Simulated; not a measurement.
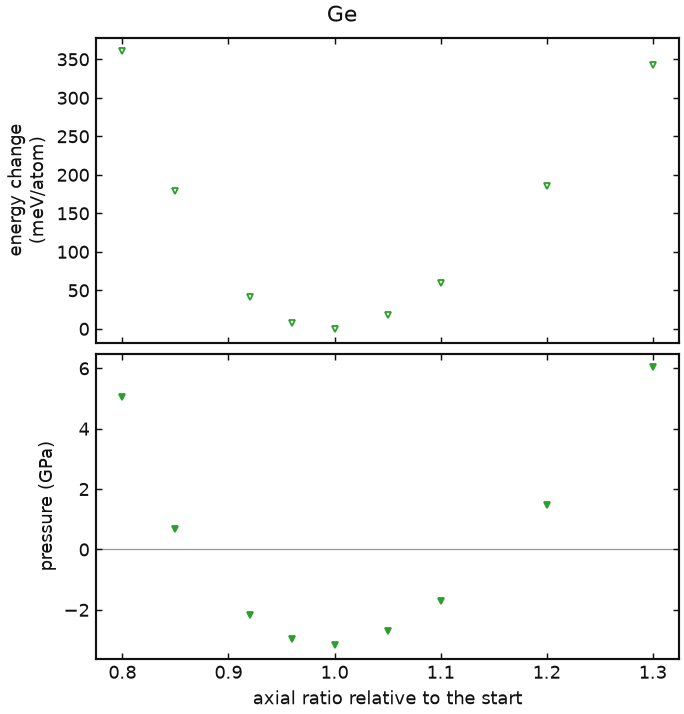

**Figure.** Energy change and pressure against relative axial ratio for Ge, space group Cmmm (No. 65).

The energy change is 360 meV/atom at relative axial ratio 0.80 and 343 meV/atom at 1.30; the lowest computed point is at relative axial ratio 1.00 (0 meV/atom), and no other minimum shows. The pressure goes from 5.039 GPa at relative axial ratio 0.80 to 6.030 GPa at 1.30, not monotonically, with a low of −3.157 GPa at 1.00, and changes sign near 0.87 and 1.15.

Method: deformation of a crystal at fixed volume, lengths along the axis scaled against those across it, fractional coordinates fixed, by plane-wave density functional theory with PAW datasets, free energies less that of the undisturbed cell, pressure positive in compression; scalar-relativistic. Level: r2SCAN, no spin polarisation.

- wave cutoff: 500 eV
- k mesh: 22×22×20
- occupations: Gaussian
- smearing width: 0.15 eV
- k shift: (0, 0, 0) (mesh steps)
- start: as given
- path: axial
- axis direction: (0, 0, 1) (Cartesian unit vector)

Starting cell:
```
CELL_PARAMETERS angstrom
1.39715 -2.60052 0.00000
1.39715 2.60052 0.00000
0.00000 0.00000 2.69823
ATOMIC_POSITIONS crystal
Ge 0.50000 0.50000 0.00000
```

Limits of the calculation: reference crystal is not relaxed; the atomic fractions, and in a volume scan the shape, are frozen while scaling, which makes layered, chain and framework solids too stiff.

Run times: 9 of the runs behind this (r2SCAN single point) needed 24 to 57 s of wall time each (median 35 s), on one thread of Intel Xeon Platinum 8259CL (Skylake/Cascade Lake) or Intel Xeon Platinum 8488C (Sapphire Rapids). Launch command: `dft run input.yaml --threads 1 --pin off --max-ram 2560MiB --backend cpu --events-out ev --progress --plain --runs-dir out`. The hosts were shared with other jobs. The program was a development build.
